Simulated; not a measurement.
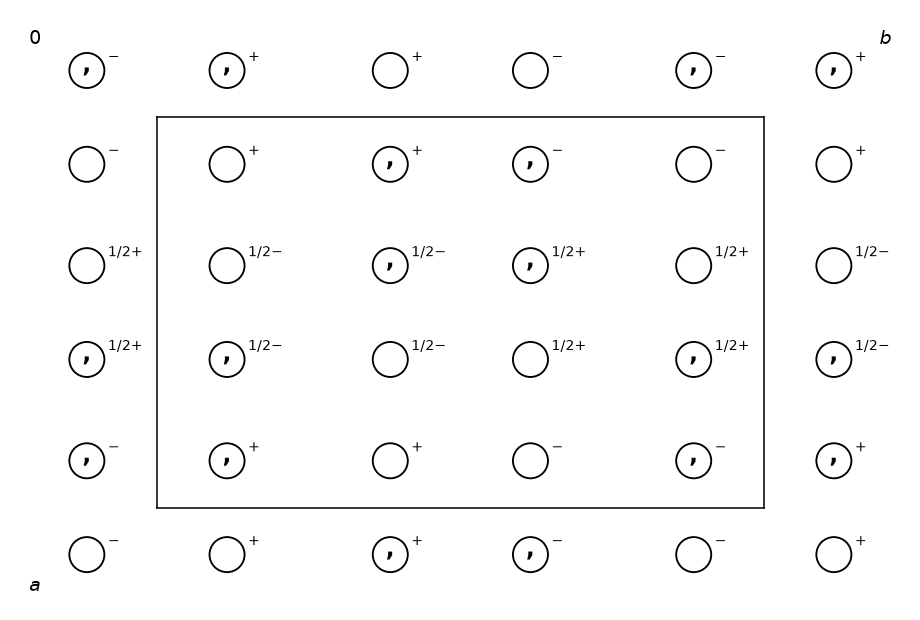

General positions of a space group, projected down c, computed from the operations of a computed or model structure of composition CsHg2.

A circle is a general position, a comma marks the mirror image, + and − with a fraction give the height (along the projection axis: ½+ is ½ plus the coordinate, − is its negative), and a split circle stands for two positions above each other.

### Give the Hermann–Mauguin symbol and number.

Imma (No. 74); body-centred orthorhombic, point group mmm, 16 general positions a cell.

### Write the general positions (in any order).

For each centring vector (0, 0, 0), (1/2, 1/2, 1/2):
x, y, z
−x, −y, −z
−x, −y+1/2, z
x, y+1/2, −z
x, −y, −z
−x, y, z
−x, y+1/2, −z
x, −y+1/2, z

Timing: the r2SCAN single point behind this (6 atoms in its input) took 5.6 min on one thread of Intel Xeon Platinum 8488C (Sapphire Rapids). The host was shared with other jobs. The program was a development build.
